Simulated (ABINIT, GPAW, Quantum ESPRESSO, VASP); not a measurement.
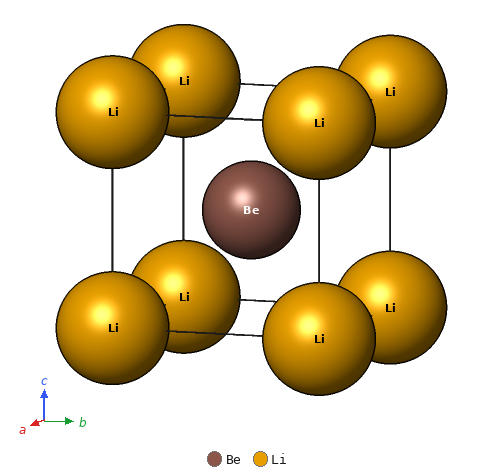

LiBe, caesium chloride (CsCl, B2) type, space group Pm-3m (No. 221), a = 2.811 Å, b = 2.811 Å, c = 2.811 Å, α = 90.00°, β = 90.00°, γ = 90.00° (11.11 Å³/atom). We look at a spheres-only model of the crystal slightly off an axis. The lines enclose the conventional unit cell; boundary atoms appear with their images. The cell is a structure listed in the Materials Project. It needn't be the stable form of this composition.

The cell was scaled uniformly, at fixed shape and fractional positions, in four programs or potential sets. Alike in all runs: functional PBE; k mesh 9 × 9 × 9 on the run's cell of 2 atoms; occupations fermi-dirac, width 0.05 eV; no spin polarisation; no spin-orbit coupling.

Energies from ABINIT (JTH PAW PBE v2.0):

| volume (Å³/atom) | E − E(lowest point) (meV/atom) |
| --- | --- |
| 10.441 | 8.93 |
| 10.663 | 4.25 |
| 10.886 | 1.40 |
| 11.108 | 0.06 |
| 11.330 | 0.00 |
| 11.552 | 1.31 |
| 11.774 | 3.85 |

Question: What equilibrium volume and bulk modulus do these points give?

Answer: V0 = 11.21 Å³/atom (a0 = 2.820 Å), B0 = 49.1 GPa and B0′ = 3.4. V0 lies 1.0 % above the volume of the cell as given.

The same fit in all programs:

| program | V0 (Å³/atom) | a0 (Å) | B0 (GPa) | B0′ |
| --- | --- | --- | --- | --- |
| ABINIT (JTH PAW PBE v2.0) | 11.21 | 2.820 | 49.1 | 3.4 |
| Quantum ESPRESSO (SSSP 1.3 efficiency) | ? | ? | ? | ? |
| GPAW (PAW data 1.2.1) | 11.36 | 2.833 | 48.4 | 3.6 |
| VASP (PBE potentials, release 64 Be, Li_sv) | 11.22 | 2.820 | 48.3 | 3.6 |

Question: Estimate the row of Quantum ESPRESSO (SSSP 1.3 efficiency).

Answer: V0 = 11.22 Å³/atom, a0 = 2.820 Å, B0 = 48.2 GPa and B0′ = 3.6. The other rows span 11.21 to 11.36 Å³/atom and 48.3 to 49.1 GPa.

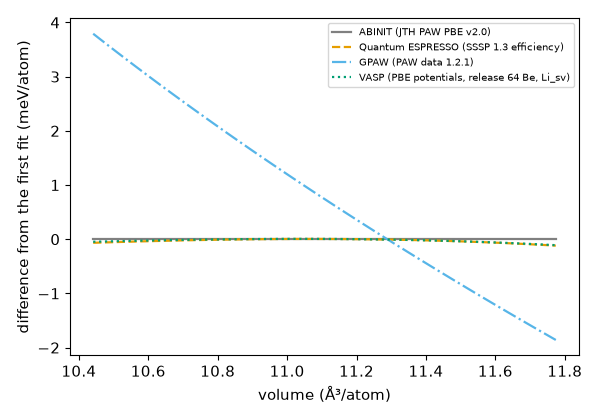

Each fitted curve, counted from its own minimum, less that of ABINIT (JTH PAW PBE v2.0). With one functional throughout, the spread comes from potentials, basis sets and numerical settings; B0′ is uncertain by a few tenths over so narrow a range.

Wall-clock times with 2 atoms in the input: PBE equation of state in Quantum ESPRESSO, 27 s on one thread. Each time covers all that its run computed. The hosts were shared with other jobs. The version of Quantum ESPRESSO was 7.5.
